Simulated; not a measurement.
Convergence test: the plane-wave cutoff (density cutoff scaled with it) is varied and all else is held.
The run: Mg (Im-3m, 1 atom in the cell; far from its equilibrium volume), by the program, DFT, PBE, all-electron LAPW, scalar-relativistic; 19×19×19 k-mesh, Fermi–Dirac smearing of 0.03 eV.
ΔE is the free energy less its value at the largest setting, 320 eV.
Dashed lines or grey bands mark the tolerance: 1 meV/atom.
Values: 90 eV, 180 eV, 220 eV and 320 eV.

**How do the results converge (to 1 meV/atom)?**

The free energy is within 1 meV/atom of the largest setting's value from 180 eV on. It is off by +26 meV/atom at 90 eV. The smaller bases give higher energies, which fall towards the limit as the basis grows.

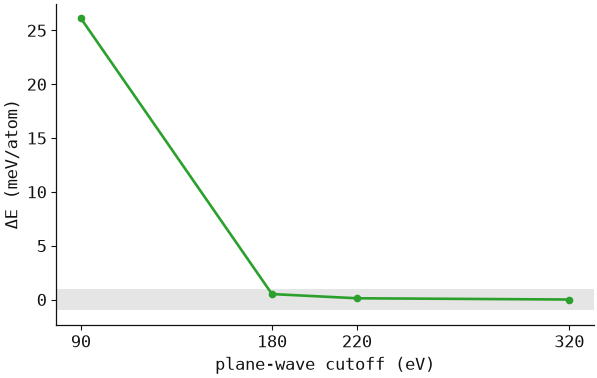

Timing: 4 timed runs behind this needed 2.9 to 5 s of wall time each, on one thread of Intel Xeon 6975P-C (Granite Rapids). The hosts were shared, so the times are rough. The program was a development build.
